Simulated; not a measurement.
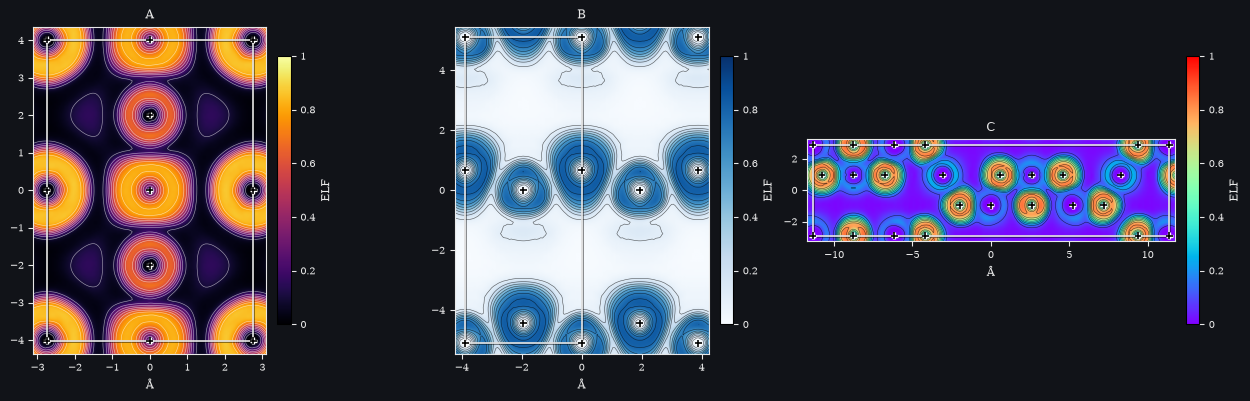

The ELF of 3 systems, each on a plane through atoms (crosses mark nuclei in the plane).

The calculation used DFT, PBE, plane-wave PAW, default files, scalar-relativistic, frozen cores.

System 1: Ta$_{3}$N$_{5}$, the (001) plane of the conventional cell. Space group Cmcm; computed pressure about 5 GPa in this cell.

System 2: SrTiO$_{3}$, the (010) plane of the conventional cell. Space group I4/mcm; computed without spin polarisation.

```xyz
20
Lattice="5.5110 0.0000 0.0000 0.0000 5.5110 0.0000 0.0000 0.0000 8.0299" Properties=species:S:1:pos:R:3 pbc="T T T"
Sr    0.0000    2.7555    2.0075
Sr    2.7555    0.0000    6.0224
Sr    2.7555    0.0000    2.0075
Sr    0.0000    2.7555    6.0224
Ti    0.0000    0.0000    0.0000
Ti    2.7555    2.7555    4.0149
Ti    0.0000    0.0000    4.0149
Ti    2.7555    2.7555    0.0000
O     0.0000    0.0000    2.0075
O     2.7555    2.7555    6.0224
O     0.0000    0.0000    6.0224
O     2.7555    2.7555    2.0075
O     1.2218    3.9773    0.0000
O     3.9773    1.2218    4.0149
O     1.5337    1.2218    0.0000
O     4.2892    3.9773    4.0149
O     4.2892    1.5337    0.0000
O     1.5337    4.2892    4.0149
O     1.2218    1.5337    4.0149
O     3.9773    4.2892    0.0000
```

System 3: Zn$_{2}$InGaO$_{5}$, the (110) plane of the conventional cell. Space group P6₃/mmc; a cell that goes back to a database of computed crystals (as listed there, or changed since), not necessarily the ambient phase.

Question: Which map belongs to which system?

Answer: Panel A is system 2, SrTiO$_{3}$: the plane holds Sr, Ti and O. Ti–O (2.01 Å): the ELF peaks at about 0.80 in the valence shell of O, 0.6 Å from its nucleus, and is about 0.20 at the midpoint: no shared electron pair shows on this line. Panel B is system 1, Ta$_{3}$N$_{5}$: the plane holds Ta and N. Ta–N (2.05 Å): the ELF peaks at about 0.85 in the valence shell of N, 0.6 Å from its nucleus, and is about 0.30 at the midpoint (no localised pair shows between them). Panel C is system 3, Zn$_{2}$InGaO$_{5}$: the plane holds Zn, In, Ga and O. Ga–O (1.93 Å): the ELF peaks at about 0.80 in the valence shell of O, 0.6 Å from its nucleus, and is about 0.35 at the midpoint.

Timing: 3 timed runs behind this (inputs of 10 to 18 atoms) took 13 to 40 s of wall time each, on 1 to 4 threads of Intel Xeon 6975P-C (Granite Rapids). Launch command of the longest: `dft run input.yaml --threads 4 --pin off --max-ram 8192MiB --backend cpu --events-out ev --progress --plain --runs-dir out`. The hosts were shared, and the program was a development build.
